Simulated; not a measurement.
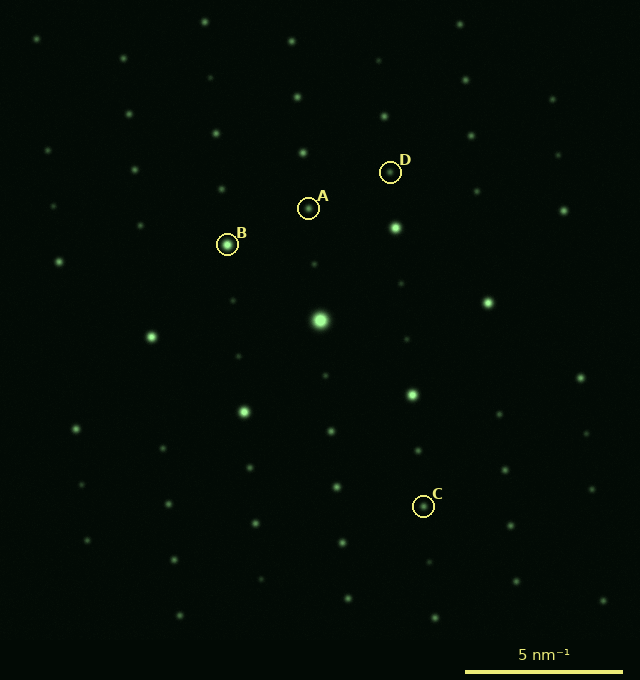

Simulated selected-area electron diffraction pattern (200 kV, kinematic approximation, thin crystal, B = 0.3 Å² for all atoms). The zone axis points towards the electron source and the pattern is seen from the source side.

Crystal: NbS₂Cl₂, space group C2/m (No. 12), a = 6.353 Å, b = 11.205 Å, c = 6.753 Å, β = 110.94°. Structure: the end point of a relaxation with DFT, PAW plane waves, r2scan.

Spot A is indexed 0 -4 0 and spot B -1 -3 -1.

Index the other marked spots.

C = −A − B = 1 7 1 (d = 1.470 Å). D = 2A − B = 1 -5 1 (d = 1.918 Å).

Find the zone axis.

The cross product of A and B is parallel to [10-1]; every spot obeys hu + kv + lw = 0.

What are the spacings of A and B and the angle between them?

d(A) = 2.801 Å, d(B) = 2.632 Å, and the angle is 45.2°.

Run time: the run behind this (10 atoms in its input) took 3.2 min (wall time) on 2 threads of Arm Neoverse V1. The host was shared, so the time is rough. The program was a development build.
